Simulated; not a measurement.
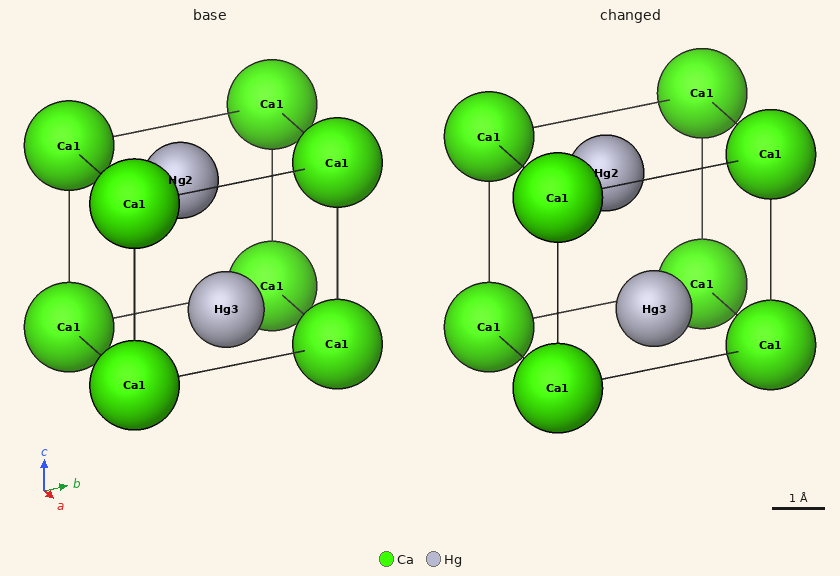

Left: a symmetric starting cell of CaHg$_{2}$. Right: the same structure after one change, at the same scale. Style: spheres-only. Shown: the cell of the calculation, slightly off an axis.

All numbers below come from DFT r2SCAN, scalar-relativistic, plane waves, PAW. Set-up: plane-wave cutoff 500 eV; k-point mesh 9 × 9 × 12; occupations gaussian; smearing width 0.1 eV; no spin polarisation.

> Which change leads from the left to the right?

All lengths are scaled by +5.0 % (volume +15.7 %), the atoms keeping their fractional coordinates. No relaxation follows. The starting cell wasn't computed here and needn't be at equilibrium, so pressure and forces aren't due to the change alone.

> And its effect?

Among the bonded contacts that change: Hg–Hg 3.144 → 3.301 Å, Ca–Hg 3.127 → 3.283 Å. The space group stays P-3m1 (No. 164). The pressure is −3.3 GPa (not all of it need come from the change, since the unchanged cell can be under pressure at this level too). The principal stresses (compression positive) are −1.5 GPa along c and −4.2 GPa across it. The largest forces, 0.046 eV/Å, act on Hg2 and Hg3.

Time and hardware: the r2SCAN single point behind this (3 atoms in its input) took 71 s of wall time on one thread (processor not recorded). Command: `dft run input.yaml --threads 1 --pin off --max-ram 1331MiB --backend cpu --events-out ev --progress --plain --runs-dir out`. The program was a development build.
